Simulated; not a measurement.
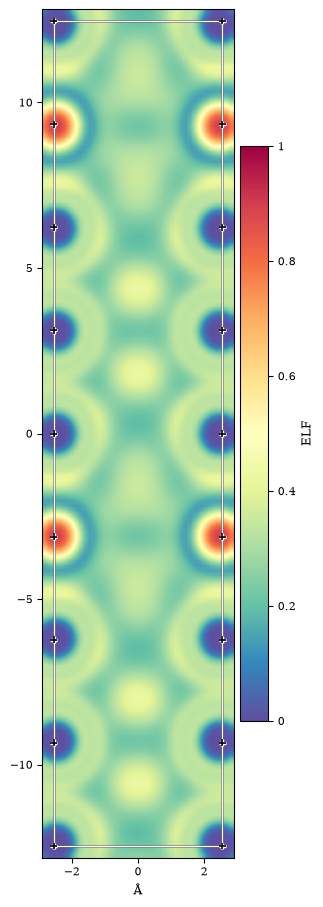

The electron localisation function on a plane through atoms (crosses mark nuclei in the plane).

Method: DFT PBEsol, scalar-relativistic, plane waves, PAW.

Candidates:
A. MnSn3, a = 5.09 Å, b = 5.09 Å, c = 24.92 Å, α = 90.00°, β = 90.00°, γ = 120.00°. Space group Fm-3m; started from the BiF3 (D0_3) prototype, which need not be the ambient phase; spin-polarised.
B. SnSe2, a = 3.82 Å, b = 3.82 Å, c = 6.15 Å, α = 90.00°, β = 90.00°, γ = 120.00°. Space group P-3m1; a cell that goes back to a database of computed crystals (as listed there, or changed since), not necessarily the ambient phase.
C. Cu, a = 2.52 Å, b = 2.52 Å, c = 8.24 Å, α = 90.00°, β = 90.00°, γ = 120.00°. Space group P6₃/mmc; a cell that goes back to a database of computed crystals (as listed there, or changed since), not necessarily the ambient phase; computed without spin polarisation.

### Which system is this?

Candidate A: MnSn3 on the (010) plane of the cell of the magnetic structure, which holds Sn and Mn. Sn–Sn (3.11 Å): the ELF is about 0.35 at the midpoint. Mn–Sn (3.11 Å): the ELF is about 0.40 at the midpoint.

Wall times: PBEsol cell relaxation (2 runs, 3 to 4 atoms), 28 to 85 s each; PBEsol single point (8 atoms), 2.1 min. They ran on one thread of various AMD EPYC, Arm Neoverse and Intel Xeon processors. Each time covers all that its run computed. The hosts were shared, so the times are rough. The program was a development build.
